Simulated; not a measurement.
Here is a crystal structure:

```xyz
4
Lattice="4.6683 0.0000 0.0000 -2.3342 4.0429 0.0000 0.0000 0.0000 7.6885" Properties=species:S:1:pos:R:3 pbc="T T T"
In    2.3342    1.3476    7.5964
In    0.0000    2.6953    3.7521
Sb    2.3342    1.3476    2.7831
Sb    0.0000    2.6953    6.6274
```

### What would you see if this were drawn?

Composition: InSb. The structure has P6_3mc (No. 186) symmetry and a primitive hexagonal lattice. The arrangement is known as wurtzite. In the cell are 2 In, 2 Sb, which makes 2 formula units. Each In atom has four Sb in a tetrahedral arrangement at 2.86 to 2.88 Å around it. About every Sb there are four In in a tetrahedral arrangement at 2.86 to 2.88 Å. The bonds build a three-dimensional framework.

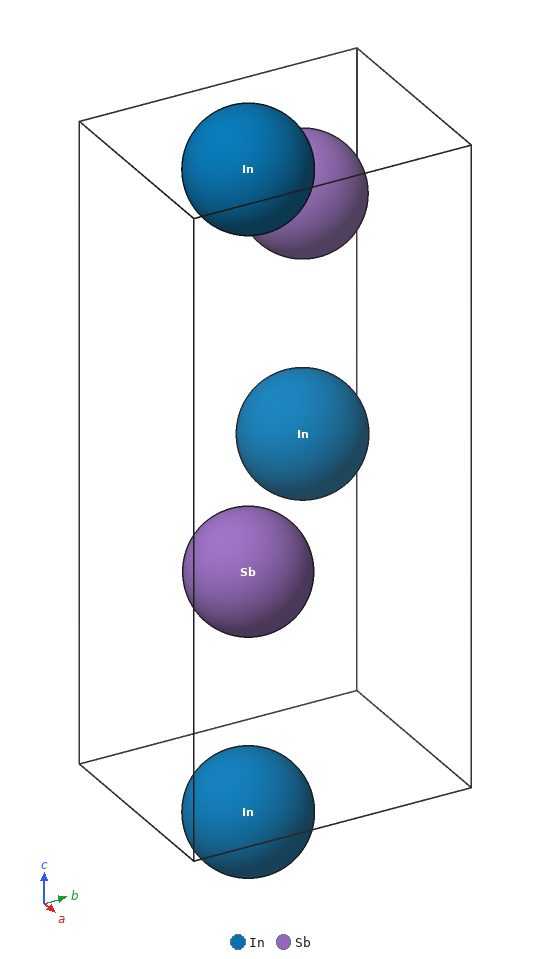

This spheres-only model is shown slightly off an axis. Lines trace the edges of the conventional unit cell. Colours: indium blue, antimony purple.

Provenance: a structure listed in the Materials Project. The cell was then strained or its atoms displaced on purpose. It was relaxed at fixed volume with the program, DFT r2SCAN, scalar-relativistic, plane waves, PAW.

Timing: the r2SCAN fixed-volume relaxation behind this (4 atoms in its input) took 2.4 min of wall time on one thread of Intel Xeon Platinum 8488C (Sapphire Rapids), with a peak memory of 1.1 GiB. Command: `dft run input.yaml --threads 1 --pin off --max-ram 2560MiB --backend cpu --events-out ev --progress --plain --runs-dir out`. The host was shared, and the program was a development build.
